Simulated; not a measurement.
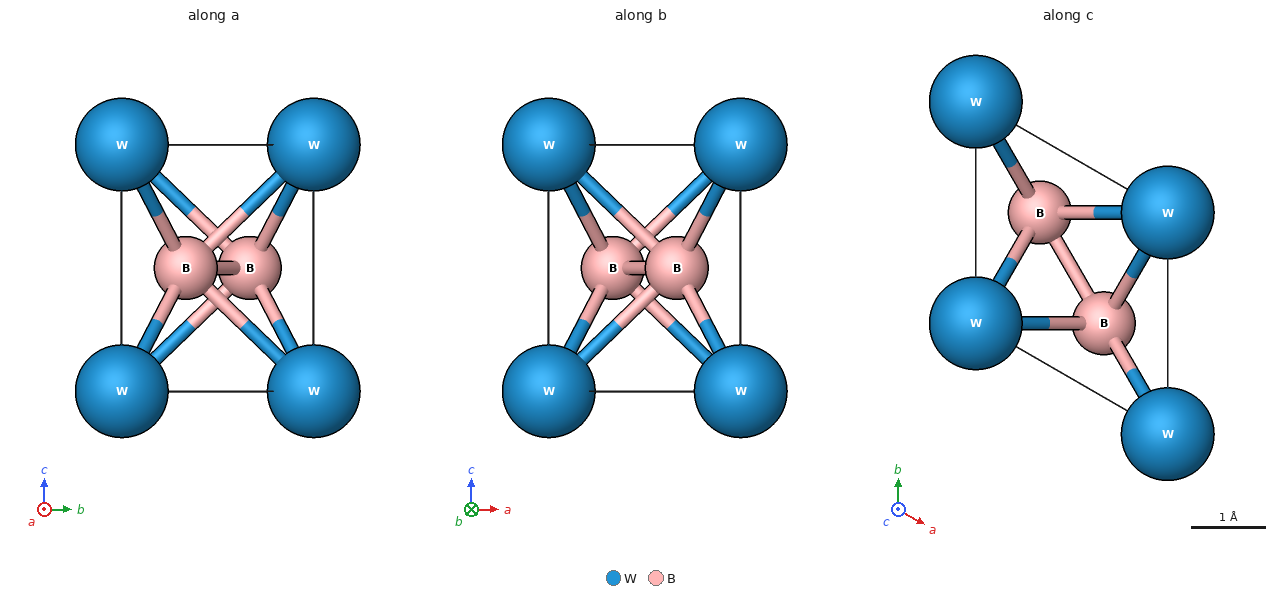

Drawn in the ball-and-stick manner and seen along the a axis, along the b axis and along the c axis. Atoms at the boundary of the conventional unit cell (the box) are drawn once for each face, edge or corner they touch.

Unit-cell dimensions: a = 3.021 Å, b = 3.021 Å, c = 3.363 Å, α = 90.00°, β = 90.00°, γ = 120.00°.

The composition is B2W.

State the space group and its number.

P6/mmm (No. 191), with W on 1a and B on 2d.

Identify the structure type.

AlB₂ type.

What kind of network do the bonds form?

The bonds build a three-dimensional framework.

Provenance: a structure as deposited in the Crystallography Open Database, with elements exchanged, so it need not be a known form of the compound. This is the structure after a relaxation with DFT PBE, scalar-relativistic, plane waves, PAW.

Time and hardware: the PBE cell relaxation behind this (3 atoms in its input) took 46 s on one thread (processor not recorded). The program was a development build.
